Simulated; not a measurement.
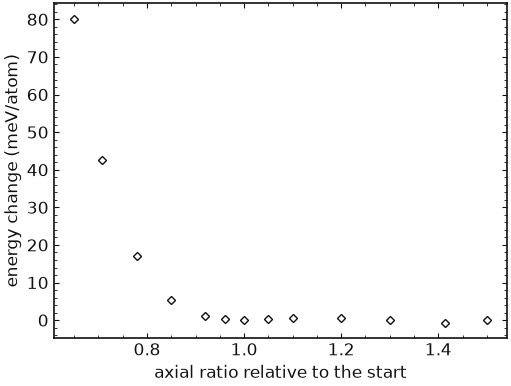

The figure shows the energy change against relative axial ratio for K, space group Im-3m (No. 229).

The given structure:
```
CELL_PARAMETERS angstrom
-2.61800 2.61800 2.61800
2.61800 -2.61800 2.61800
2.61800 2.61800 -2.61800
ATOMIC_POSITIONS crystal
K 0.00000 0.00000 0.00000
```

How it was computed, with an electronic-structure code: deformation of a crystal at fixed volume, lengths along the axis scaled against those across it, fractional coordinates fixed, by plane-wave density functional theory with PAW datasets, free energies less that of the undisturbed cell; scalar-relativistic. Level: PBEsol, no spin polarisation.

- wave cutoff: 420 eV
- k mesh: 14×14×14
- occupations: Gaussian
- smearing width: 0.15 eV
- k shift: (0, 0, 0) (mesh steps)
- start: as given
- path: tetragonal
- axis direction: (0, 0, 1) (Cartesian unit vector)

### Where does the curve of the energy change have its lowest point?

The lowest computed point is at relative axial ratio 1.414 (−0.64 meV/atom).

Caveats: reference crystal is not relaxed.

The computed values:

```json
{"axial ratio relative to the start": "0.650", "energy change (meV/atom)": "80.23"}
{"axial ratio relative to the start": "0.707", "energy change (meV/atom)": "42.62"}
{"axial ratio relative to the start": "0.780", "energy change (meV/atom)": "16.96"}
{"axial ratio relative to the start": "0.850", "energy change (meV/atom)": "5.46"}
{"axial ratio relative to the start": "0.920", "energy change (meV/atom)": "1.13"}
{"axial ratio relative to the start": "0.960", "energy change (meV/atom)": "0.24"}
{"axial ratio relative to the start": "1.000", "energy change (meV/atom)": "0.00"}
{"axial ratio relative to the start": "1.050", "energy change (meV/atom)": "0.24"}
{"axial ratio relative to the start": "1.100", "energy change (meV/atom)": "0.60"}
{"axial ratio relative to the start": "1.200", "energy change (meV/atom)": "0.67"}
{"axial ratio relative to the start": "1.300", "energy change (meV/atom)": "0.04"}
{"axial ratio relative to the start": "1.414", "energy change (meV/atom)": "-0.64"}
{"axial ratio relative to the start": "1.500", "energy change (meV/atom)": "-0.01"}
```

Cost: 13 of the runs behind this (PBEsol single point) took 3.5 to 12 s of wall time each (median 8.5 s), on one thread of Arm Neoverse V1. Launch command: `dft run input.yaml --threads 1 --pin off --max-ram 2560MiB --backend cpu --events-out ev --progress --plain --runs-dir out`. The hosts were shared with other jobs. The program was a development build.
